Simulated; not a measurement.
# TiSi: what the fields show

```xyz
4
Lattice="3.7989 0.0000 0.0000 0.0000 3.6134 0.0000 0.0000 0.0000 4.2790" Properties=species:S:1:pos:R:3 pbc="T T T"
Ti    0.0000    0.0000    0.1919
Ti    0.0000    1.8067    2.3313
Si    1.8995    1.8067    0.2424
Si    1.8995    0.0000    2.3819
```

Space group Amm2; a structure from a database of computed crystals, not necessarily the ambient phase; computed without spin polarisation.

Computed with DFT PBE, scalar-relativistic, plane waves, PAW.

In a PAW calculation such maps are meaningful between the atoms, not at the nuclei.

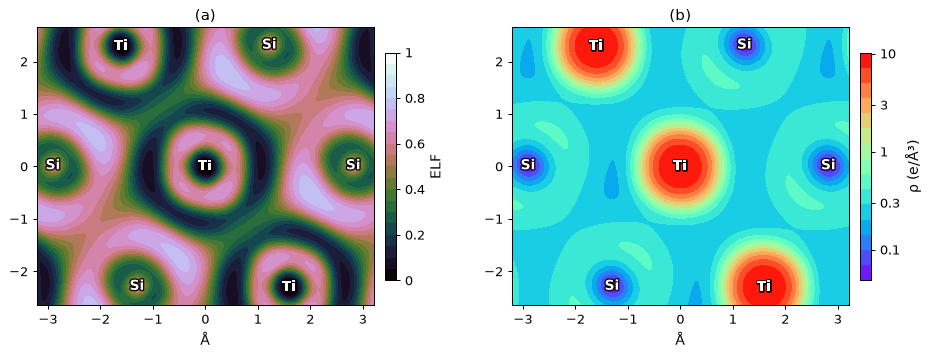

Figure 1. (a) electron localisation function; (b) valence charge density (pseudo) on the (111) plane of the conventional cell.

Question: Read the bonding off the picture.

Answer:
- The section cuts through Ti and Si sites.
- Ti–Si (2.62 Å): ρ at the midpoint is about 0.29 e/Å³; the ELF peaks at about 0.75 in the valence shell of Si, 0.9 Å from its nucleus, and is about 0.40 at the midpoint.
- Ti–Ti (2.80 Å): ρ at the midpoint is about 0.24 e/Å³; the ELF is about 0.30 at the midpoint.
- Ti–Si (2.82 Å): the density is about 0.23 e/Å³ at the midpoint; the ELF peaks at about 0.70 in the valence shell of Si, 1.0 Å from its nucleus, and is about 0.35 at the midpoint.
- Ti–Si (2.90 Å): ρ is about 0.21 e/Å³ halfway; the ELF peaks at about 0.70 in the valence shell of Si, 1.0 Å from its nucleus, and is about 0.35 at the midpoint.
- Between the atoms the lowest density in this plane is 0.19 e/Å³.
- The features right at Ti lie inside the PAW spheres, where the map follows smoothed inner orbitals and isn't to be read closely.

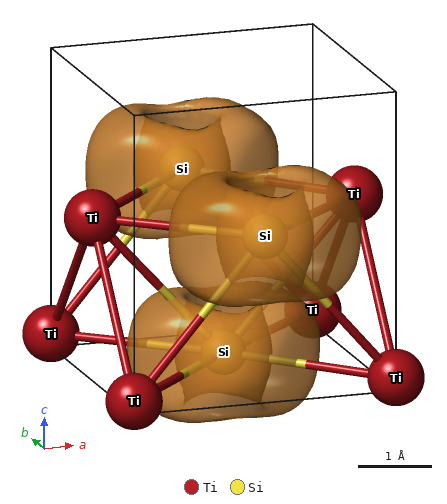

Figure 2. Isosurface of the ELF at 0.65 (orange), seen slightly off an axis. Only the valence region is drawn (cores and ρ < 0.01 e/Å³ removed). Sticks mark near contacts.

Question: Describe the localisation domains.

Answer: The ELF exceeds this value in two regions wrapped around Si (the valence shell of each), counted in one cell of 4 atoms. Any copies at cell faces, edges or corners count once.

Question: Metal or insulator at this level of theory?

Answer: It has no gap at the Fermi level at this level of theory.

Time and hardware: the PBE single point behind this (2 atoms in its input) took 33 s of wall time on one thread of Intel Xeon Platinum 8259CL (Skylake/Cascade Lake), with a peak memory of 0.55 GiB. Launch command: `dft run input.yaml --threads 1 --pin off --max-ram 2560MiB --backend cpu --events-out ev --progress --plain --runs-dir out`. The host was shared with other jobs. The program was a development build.
